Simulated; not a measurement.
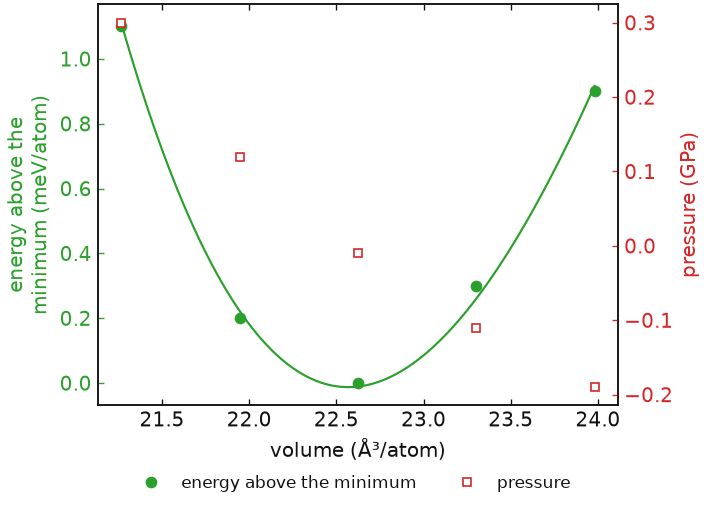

Figure. Energy above the minimum and pressure against volume for CSO, space group R3m (No. 160).

A third-order Birch–Murnaghan fit gives V0 = 22.57 Å³/atom, B0 = 4.03 GPa. The energy above the minimum is 1.1 meV/atom at volume 21.266 Å³/atom and 0.9 meV/atom at 23.981 Å³/atom; the lowest computed point is at volume 22.623 Å³/atom (0.0 meV/atom). The pressure falls from 0.30 GPa at volume 21.266 Å³/atom to −0.19 GPa at 23.981 Å³/atom, and changes sign near 22.57 Å³/atom.

Calculation: third-order Birch-Murnaghan fit to density functional energies at scaled volumes of the given relaxed cell, shape and atoms relaxed at each volume (as far as symmetry leaves them free); energies count from the fitted minimum; plane waves with PAW datasets, Γ-centred k mesh. Level: r2SCAN, no spin polarisation.

| setting | value |
| --- | --- |
| wave cutoff | 500 eV |
| k mesh | 6×6×6 |
| occupations | Gaussian |
| smearing width | 0.02 eV |

Starting cell:
```
C S O
1.0
     2.68782   -3.14782   -0.00971
     2.68782    3.14782   -0.00971
    -0.97533    0.00000    4.01441
C S O
1 1 1
Direct
  0.58096 0.58096 0.25011
  0.31882 0.31882 0.98808
  0.77603 0.77603 0.44509
```

Wall time of the runs with 3 atoms in the input, where recorded: r2SCAN fixed-volume relaxation (4 runs), 80 s to 1.7 min each; r2SCAN cell relaxation, 2.3 min. They ran on one thread of Arm Neoverse V1. This isn't a like-for-like benchmark. The hosts were shared, so the times are rough. The program was a development build.
